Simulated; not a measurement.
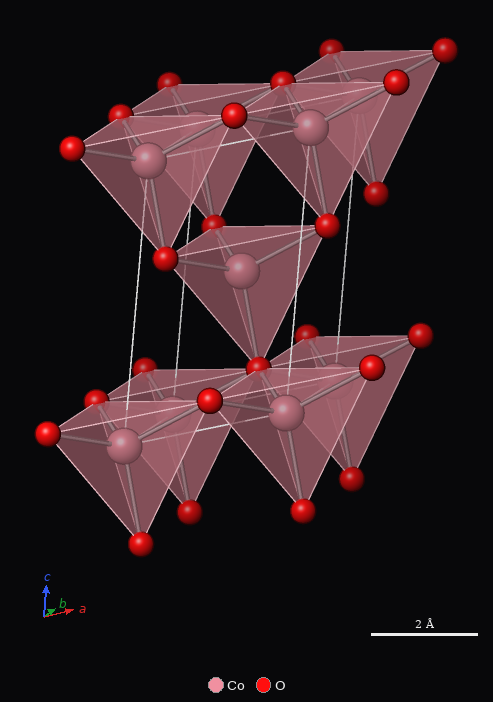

Fig. 1: The input geometry (polyhedral view of the reduced cell, seen slightly off an axis; polyhedra are completed across the faces of the cell). An atom can appear more than once, as a periodic image.

# Single-point calculation of CoO

System: CoO (4 atoms in the cell).
Method: DFT PBEsol, scalar-relativistic, plane waves, PAW, spin-polarised.

The structure derives from a Materials Project entry. Figures and captions count atoms from 1; the log counts them from 0 in places.

### What the program printed
```
basis.fft_grid_basis auto: the FFT boxes are laid along the combinations [[1, 0, -1], [0, 1, -1], [0, 0, 1]] of the cell's own vectors, 3.204, 3.204 and 5.456 Å long. The dense box has 24×24×40 points. Along the cell's own vectors, as sized, it would have 40×40×40, 2.78 times as many. Of the 6 symmetry operations that the crystal satisfies within crystal.symmetry.tolerance (time reversal apart; of a slab, those that keep its plane) the dense box along the cell's own vectors carries 6, and the one as laid loses 4 of those. basis.fft_grid_basis: typed keeps the cell's own vectors: state it where this run's energies or levels are differenced outside the engine with another run's, or held beside a run that keeps those vectors.
Engine: dft, x86_64-unknown-linux-gnu
Pseudopotentials: kind: paw
Pseudopotential: Co, paw, valence charge 17, recommended cutoff 420 eV (normal), Co.paw
Pseudopotential: O, paw, valence charge 6, recommended cutoff 420 eV (normal), O.paw
Functional definition: PBEsol
  exchange = pbesol_x
  correlation = pbesol_c
Crystal: 4 atoms, lattice volume = 45.646 Å³
Basis set: ecut = 420 eV, 911 PW (Γ), FFT grids on a1−a3, a2−a3, a3, exchange–correlation on 48×48×80 points (8 copies of the dense FFT grid, shifted against one another)
Bands: 32, of which v1, the nominal top of the filled ones, is band 23 counted from 1 (22 counted from 0)
Symmetry: 6 space group operations
Space group: R3m (ITA 160), of the structure as read, at distance tolerance 3.6e-5 Å
Magnetic group: BNS 160.65 (UNI 1295), of the structure as read, at distance tolerance 3.6e-5 Å
k-points: 32 of 216 (time reversal used)
Non-local potential: Co, projectors of the file, l = 0: 3, l = 1: 2, l = 2: 3, l = 3: 1
Non-local potential: O, projectors of the file, l = 0: 2, l = 1: 2, l = 2: 1
PAW form: soft (Blöchl's): semilocal exchange-correlation on the pseudo side does not see the compensation charge
PAW frozen core: Co, regenerated for the run's functional, and the local potential with it (the file was generated under x = pbe(κ = 0.804, μ = 0.2195149727645171), c = pbe(β = 0.06672455060314922))
PAW frozen core: O, regenerated for the run's functional, and the local potential with it (the file was generated under x = pbe(κ = 0.804, μ = 0.2195149727645171), c = pbe(β = 0.06672455060314922))
PAW one-centre angular grid: Co, 590 points (default); XC on 64 Gauss nodes
PAW one-centre angular grid: O, 110 points (default); XC on 64 Gauss nodes
Initial density: superposition of atomic densities (chi_scale 0.1, normalization cell, long waves kept (reshape's long-wave potential 0.00 eV rms))
Starting moments: Σ|m| = 6 μB on 2 of 4 sites
Starting magnetic order: compensated ferrimagnet; no operation exchanges its spin sublattices
Initial wavefunctions: pseudopotential atomic-orbital guess
Functional: x = pbesol(κ = 0.804, μ = 0.12345679012345678), c = pbesol(β = 0.046)
SCF iter   1: F=—  HF=-11309.768721 eV  |F-HF|=—  |Δ(HF+E_count)|=         —  Δρ=2.23e-1 (↑2.23e-1 ↓2.23e-1)  dr2=4.39e1  dr2_m=8.23e0  M=-0.001 μB ∫|m|=2.977 μB  β_m=0.30  ethr=3.10e-3  ⟨swp⟩=5.2  Hψ=7510  notcnv=0  defer=46
preconditioner: auto → Kerker (q_TF=auto, 2.732 Å⁻¹)  [metal: Δε(μ)=0.006 eV  Ē_g=12.257 eV  σ=0.100 eV  W_gap=0.03  n_scr=16 (ndim 8)  ℏωp=30.1 eV  f_vac=0.000  D(μ)=5.86/eV (n_scr^D=96)]
spin=Collinear: Kerker preconditioning applied to the charge; magnetization (m = ρ↑ − ρ↓) channel mixes plain (no charge-response kernel on spin).
SCF iter   2: F=—  HF=-11305.239524 eV  |F-HF|=—  |Δ(HF+E_count)|=    4.53e0  Δρ=6.40e-2 (↑6.40e-2 ↓6.39e-2)  dr2=1.96e0  dr2_m=6.21e-1  M=0.005 μB ∫|m|=5.088 μB  β_m=0.30  ethr=3.10e-3  ⟨swp⟩=3.0  Hψ=4780  notcnv=0  defer=200
Mixer restart at iter 2: flushing history
spin-set hold released at iteration 2 (the charge has settled, or the pull on large starting moments outlasts its swing): the magnetisation degrees of freedom join the quasi-Newton model from the next iteration; the mixer history was flushed
SCF iter   3: F=—  HF=-11304.992708 eV  |F-HF|=—  |Δ(HF+E_count)|=   2.47e-1  Δρ=4.50e-2 (↑4.40e-2 ↓4.50e-2)  dr2=5.45e-1  dr2_m=6.00e-1  M=-0.009 μB ∫|m|=4.874 μB  β_m=0.46  ethr=3.10e-3  ⟨swp⟩=2.0  Hψ=3370  notcnv=0  defer=216
SCF iter   4: F=—  HF=-11305.076192 eV  |F-HF|=—  |Δ(HF+E_count)|=   8.35e-2  Δρ=2.83e-2 (↑2.83e-2 ↓2.55e-2)  dr2=2.32e-1  dr2_m=1.88e-1  M=0.028 μB ∫|m|=4.839 μB  β_m=0.73  ethr=1.19e-3  ⟨swp⟩=2.3  Hψ=2736  notcnv=0  defer=216
SCF iter   5: F=—  HF=-11305.224057 eV  |F-HF|=—  |Δ(HF+E_count)|=   1.48e-1  Δρ=3.08e-2 (↑3.08e-2 ↓2.51e-2)  dr2=1.04e0  dr2_m=5.44e-2  M=-0.201 μB ∫|m|=4.768 μB  β_m=0.58  ethr=5.03e-4  ⟨swp⟩=2.1  Hψ=4324  notcnv=0  defer=218
SCF iter   6: F=—  HF=-11305.179116 eV  |F-HF|=—  |Δ(HF+E_count)|=   4.49e-2  Δρ=1.33e-2 (↑8.30e-3 ↓1.33e-2)  dr2=1.59e-1  dr2_m=6.71e-3  M=0.068 μB ∫|m|=4.781 μB  β_m=0.62  ethr=5.03e-4  ⟨swp⟩=2.0  Hψ=2717  notcnv=0  defer=218
SCF iter   7: F=—  HF=-11305.172273 eV  |F-HF|=—  |Δ(HF+E_count)|=   6.84e-3  Δρ=2.86e-3 (↑1.74e-3 ↓2.86e-3)  dr2=4.98e-3  dr2_m=7.30e-4  M=0.007 μB ∫|m|=4.786 μB  β_m=0.65  ethr=3.46e-4  ⟨swp⟩=2.0  Hψ=2661  notcnv=0  defer=218
SCF iter   8: F=—  HF=-11305.173512 eV  |F-HF|=—  |Δ(HF+E_count)|=   1.24e-3  Δρ=1.35e-3 (↑1.31e-3 ↓1.35e-3)  dr2=1.87e-3  dr2_m=2.33e-4  M=0.004 μB ∫|m|=4.791 μB  β_m=0.83  ethr=1.08e-5  ⟨swp⟩=2.0  Hψ=2836  notcnv=0  defer=218
SCF iter   9: F=—  HF=-11305.174140 eV  |F-HF|=—  |Δ(HF+E_count)|=   6.28e-4  Δρ=7.96e-4 (↑7.96e-4 ↓6.37e-4)  dr2=3.95e-4  dr2_m=1.54e-5  M=-0.001 μB ∫|m|=4.801 μB  β_m=0.73  ethr=4.07e-6  ⟨swp⟩=2.0  Hψ=2633  notcnv=0  defer=218
SCF iter  10: F=—  HF=-11305.174118 eV  |F-HF|=—  |Δ(HF+E_count)|=   2.14e-5  Δρ=5.08e-4 (↑5.08e-4 ↓1.76e-4)  dr2=1.32e-4  dr2_m=1.48e-5  M=-0.001 μB ∫|m|=4.803 μB  β_m=0.87  ethr=8.59e-7  ⟨swp⟩=2.0  Hψ=2611  notcnv=0  defer=218
SCF iter  11: F=—  HF=-11305.174116 eV  |F-HF|=—  |Δ(HF+E_count)|=   1.85e-6  Δρ=9.51e-5 (↑6.42e-5 ↓9.51e-5)  dr2=6.71e-6  dr2_m=7.83e-7  M=0.000 μB ∫|m|=4.803 μB  β_m=0.77  ethr=2.88e-7  ⟨swp⟩=2.4  Hψ=2861  notcnv=0  defer=218
SCF iter  12: F=—  HF=-11305.174085 eV  |F-HF|=—  |Δ(HF+E_count)|=   3.12e-5  Δρ=5.83e-5 (↑5.83e-5 ↓5.06e-5)  dr2=3.45e-6  dr2_m=9.51e-8  M=0.000 μB ∫|m|=4.803 μB  β_m=0.71  ethr=1.46e-8  ⟨swp⟩=2.0  Hψ=2740  notcnv=0  defer=218
SCF iter  13: F=—  HF=-11305.174085 eV  |F-HF|=—  |Δ(HF+E_count)|=   1.94e-7  Δρ=1.72e-5 (↑1.72e-5 ↓7.60e-6)  dr2=1.55e-7  dr2_m=3.06e-8  M=0.000 μB ∫|m|=4.803 μB  β_m=0.86  ethr=7.50e-9  ⟨swp⟩=2.1  Hψ=2159  notcnv=0  defer=218
SCF iter  14: F=-11305.174085 eV  HF=-11305.174085 eV  |F-HF|=8.59e-8  |Δ(HF+E_count)|=   3.83e-8  Δρ=1.00e-5 (↑1.00e-5 ↓8.03e-6)  dr2=9.50e-8  dr2_m=8.09e-9  M=0.000 μB ∫|m|=4.803 μB  ethr=2.17e-10  ⟨swp⟩=9.7  Hψ=8256  notcnv=0
SCF 1 converged in 14 iterations: F = -11305.174085 eV  dr2 = 9.50e-8
  greatest PAW one-centre occupation: 1.003 electrons in one spin orbital (limit 2), on the Co atom at site 1 (counted from 0), in its partial waves of l = 1
```

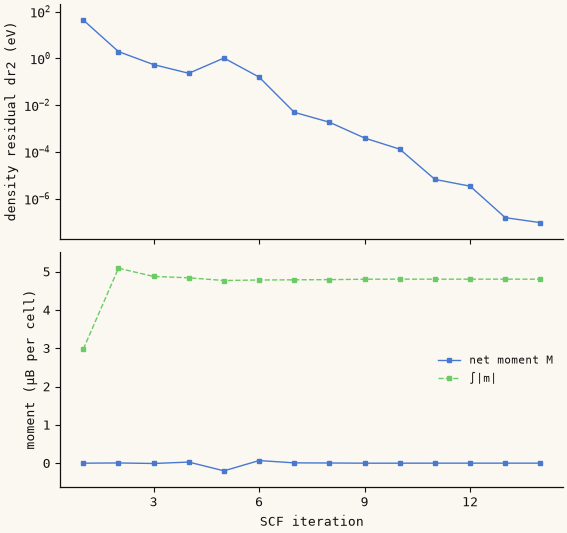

Fig. 2: Convergence of the self-consistent field: density residual dr2 and magnetic moment against the SCF iteration. The residual comes down, with one marked jump up, by a factor of about 4, at step 5. The net moment starts and ends at 0.0 μB per cell.

```
SCF converged after 14 iterations
Magnetization: 0.0002 μB (23.0001 up, 22.9999 down)
Absolute magnetization: 4.8029 μB (∫|ρ↑−ρ↓|, with the PAW one-centre terms)
Spin contamination: 2.3422 ħ² per cell (⟨S²⟩ above its minimum at these occupations)
Per-site moments (μB) at R_I (Å): [(-2.010558442003087, 0.7874100006093925), (2.0110738192723745, 0.7876185372767301), (-0.14843686013134022, 0.7876185372767301), (0.14836293848056709, 0.7874100006093925)]
Free energy (F): -11305.174085 eV
Harris-Foulkes:  -11305.174085 eV  (|F-HF|=8.59e-8)
Internal energy: -11305.164285 eV  (E = F + TS)
E sigma→0 (E₀):  -11305.169185 eV
Entropy (-TS):   -0.009800 eV (-2.450 meV/atom)
Fermi energy:    11.184325 eV
--- Per-component energies (eV) ---
  E_band       = -739.321319
  E_kinetic    = 1236.593350
  E_local      = -7741.856202  (includes V_loc(G=0)·N_el)
  E_nonlocal   = 1027.054821
  E_hartree    = 3187.459064
  E_xc         = -452.470393
  E_vxc        = -584.465758  (∫ρ·V_xc dr)
  E_paw        = -3274.987662  (= ΣΔE_a)
  E_vpaw       = -1051.574465  (= ΣTr[D̂ρ^β])
  E_aug_tail   = 0.005151  (compensation charges beyond the density's cutoff)
  E_ewald      = -5287.409829
  E_core_change = 0.447414  (= ΣΔE_core)
  E_smearing   = -0.009800  (= −TS)
  E_closure    = 0.000000  (closes the sum)
  Σ components = -11305.174085   (vs F -11305.174085, Δ=0.00e0)
--- Forces (eV/Å), atoms counted from 1 ---
  atom   1  Co     0.00000000    -0.00000000    -0.10232233
  atom   2  Co    -0.00000000    -0.00000000    -0.10551235
  atom   3  O      0.00000000     0.00000000     0.10728694
  atom   4  O      0.00000000     0.00000000     0.10063297
  max |Σ_I F_I| component: 8.52e-5 eV/Å
--- Stress (GPa, compression-positive) ---
       -9.182915       0.000000       0.000000
        0.000000      -9.182915       0.000000
        0.000000       0.000000     -11.313154
  P = ⅓ Tr σ = -9.8930 GPa (-98.930 kbar)
--- Band table (eV; the first three rows and the last of 64) ---
  k-point 0 ↑: bands = ["-85.1447", "-82.5880", "-48.7455", "-48.4740", "-48.4740", "-46.2184", "-45.9866", "-45.9866", "-8.9086", "-8.1681", "4.0519", "5.0291", "5.0291", "5.1279", "5.9086", "5.9086", "8.9993", "8.9993", "9.3370", "10.2330", "10.2330", "10.9742", "10.9742", "11.1671", "12.7479", "13.0534", "13.0534", "16.6710", "18.4024", "24.4423", "24.4423", "25.0450"]
  k-point 1 ↑: bands = ["-85.1444", "-82.5877", "-48.7450", "-48.4779", "-48.4750", "-46.2179", "-45.9911", "-45.9877", "-8.7657", "-8.1128", "4.3026", "4.7129", "5.1223", "5.1961", "5.5659", "5.9596", "8.8262", "8.9776", "9.1925", "10.0829", "10.1272", "10.6680", "10.9478", "12.0444", "12.6516", "12.8626", "12.8747", "17.6265", "18.5026", "22.6202", "23.4296", "24.5624"]
  k-point 2 ↑: bands = ["-85.1439", "-82.5871", "-48.7442", "-48.4856", "-48.4769", "-46.2170", "-46.0001", "-45.9899", "-8.4523", "-8.0185", "4.2496", "4.7259", "5.0902", "5.3201", "5.3622", "6.0377", "8.3591", "9.0111", "9.0642", "9.5875", "9.9397", "10.6980", "10.8692", "11.6908", "12.1368", "12.4453", "14.6765", "18.2668", "19.4581", "21.0531", "21.4194", "23.7202"]
  k-point 31 ↓: bands = ["-85.1451", "-82.5874", "-48.7457", "-48.4743", "-48.4743", "-46.2177", "-45.9861", "-45.9861", "-8.6750", "-8.4157", "4.2204", "4.6049", "5.0739", "5.0739", "5.9050", "5.9050", "8.8979", "8.8979", "9.8215", "10.0131", "10.0131", "11.2786", "11.2786", "11.9367", "13.0203", "13.0203", "13.6046", "13.9997", "21.4078", "21.6110", "24.8735", "24.8735"]
--- Löwdin populations: 4 sites ---
  site symbol       q [e]    m [muB]
     0     Co     15.9824    -2.1534
     1     Co     15.9825     2.1537
     2      O      6.8574    -0.2111
     3      O      6.8574     0.2110
  spilling = 0.006963 (of n_electrons = 46.000000)
```

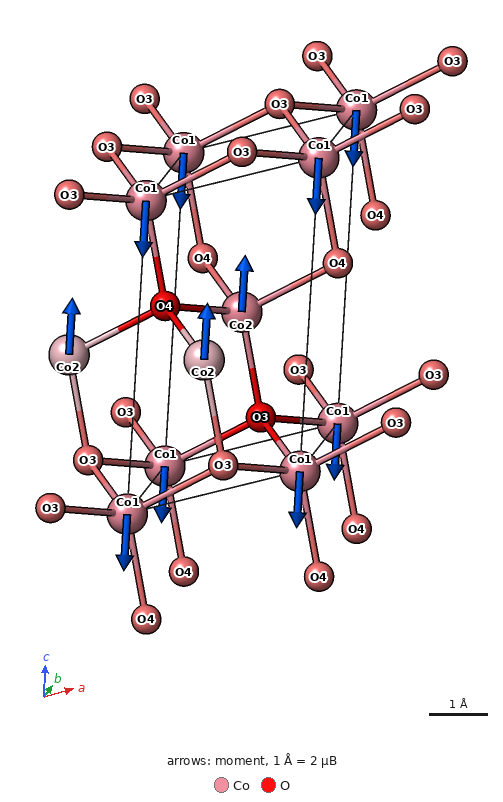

Fig. 3: Magnetic moments of the sites as blue arrows (ball-and-stick view of the reduced cell, seen slightly off an axis; neighbours outside the cell are drawn fainter; atoms are numbered from 1 in the order of the input); small moments hardly show. The run is collinear, so the axis drawn is arbitrary. Site moments: Co2 (2.01 μB); Co1 (−2.01 μB); O3 (−0.15 μB); O4 (0.15 μB). They are counted near the atoms and needn't add up to the moment of the cell.

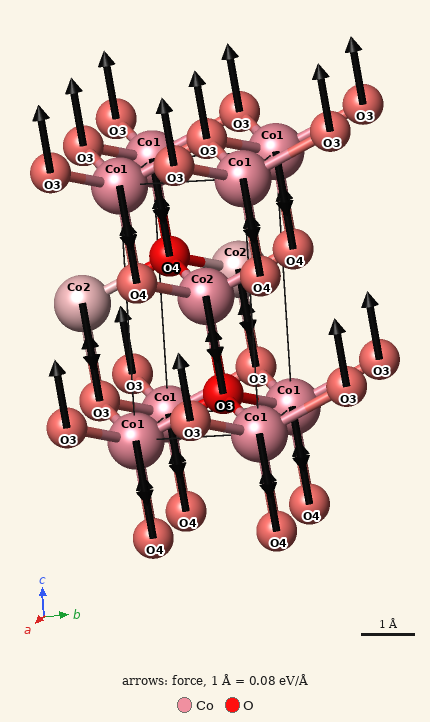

Fig. 4: Forces on the atoms as black arrows (ball-and-stick view of the reduced cell, seen slightly off an axis; neighbours outside the cell are drawn fainter; atoms are numbered from 1 in the order of the input). The largest act on O3 (0.11 eV/Å); Co2 (0.11 eV/Å); Co1 (0.10 eV/Å); O4 (0.10 eV/Å). The geometry is not a stationary point of this energy.

The run was set up as follows.

### Input file
```yaml
crystal:
  lattice:
    - [1.6022198417, 0.9250420569, 5.1329417806]
    - [-1.6022198417, 0.9250420569, 5.1329417806]
    - [0.0, -1.8500841138, 5.1329417806]
  atoms:
    - { symbol: Co, position: [0.99948773, 0.99948773, 0.99948773], spin: -3.0 }
    - { symbol: Co, position: [0.49949059, 0.49949059, 0.49949059], spin: 3.0 }
    - { symbol: O, position: [0.37549553, 0.37549553, 0.37549553] }
    - { symbol: O, position: [0.8755255, 0.8755255, 0.8755255] }
basis:
  ecutwfc: 420
kpoints:
  mp_grid: { grid: [6, 6, 6] }
hamiltonian:
  xc: pbesol
scf:
  occupations: { method: gaussian, width: 0.1 }
  lower_state_search: "off"
output:
  forces: true
  stress: true
  eigenvalues: true
  populations: true
magnetization:
  spin_polarized: true
```

Command:
```bash
dft run input.yaml --threads 1 --pin off --max-ram 2560MiB --backend cpu --events-out ev --progress --plain --runs-dir out
```

### Key numbers

| quantity | value |
| --- | --- |
| outcome | converged |
| space group (tolerance 0.01 Å) | R3m (160) |
| electrons treated | 46 |
| free energy | −11305.1741 eV |
| Fermi energy | 11.184 eV |
| gap on the k-point mesh | none (metallic) |
| net moment of the cell | 0.00 μB |
| integrated absolute moment | 4.80 μB |
| pressure | −9.89 GPa |
| largest force (length of the vector) | 0.107 eV/Å |
| hardware | 1 thread of Intel Xeon @ 2.50GHz (Skylake/Cascade Lake), 192 GiB of memory available, shared host |
| wall time | 18 s |
| peak memory | 0.4 GiB |

The cell is under a tension of 9.9 GPa at this level, so it is not at its volume of zero pressure.
